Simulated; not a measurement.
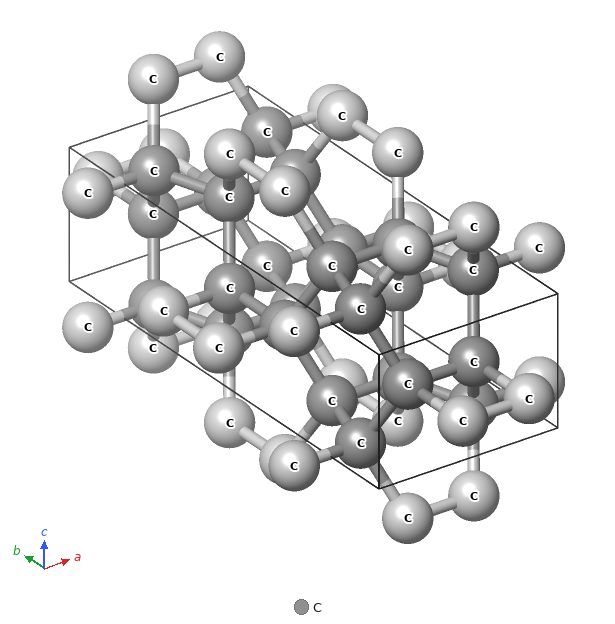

Shown here is a ball-and-stick view of the crystal, taken from a general direction. The conventional unit cell is drawn as a box. Atoms of adjacent cells appear where they bond to atoms in the box, in fainter colours. Cell: a = 3.576 Å, b = 8.667 Å, c = 2.486 Å, α = 90.00°, β = 90.00°, γ = 90.00°.

Describe the arrangement of the atoms.

- The element is carbon.
- The space group is Cmmm (No. 65); the lattice is base-centred orthorhombic.
- The cell holds 16 atoms.
- C is coordinated by four C in a distorted tetrahedral arrangement at about 1.3 to 1.5 Å.
- The bonds build a three-dimensional framework.

Its origin is a structure listed in the Materials Project. The cell was then strained or its atoms displaced on purpose. A calculation with the program used it as input.

At this level of theory the cell isn't at rest (compressed, at 120 GPa and force components up to 5.9 eV/Å), so its distances can differ from those at equilibrium, the more so the softer the solid.

Timing: the LDA single point behind this (8 atoms in its input) took 6 s on 2 threads of Intel Xeon at 2.5 GHz (Skylake/Cascade Lake), with a peak memory of 0.35 GiB. The host was shared, so the time is rough. The program was a development build.
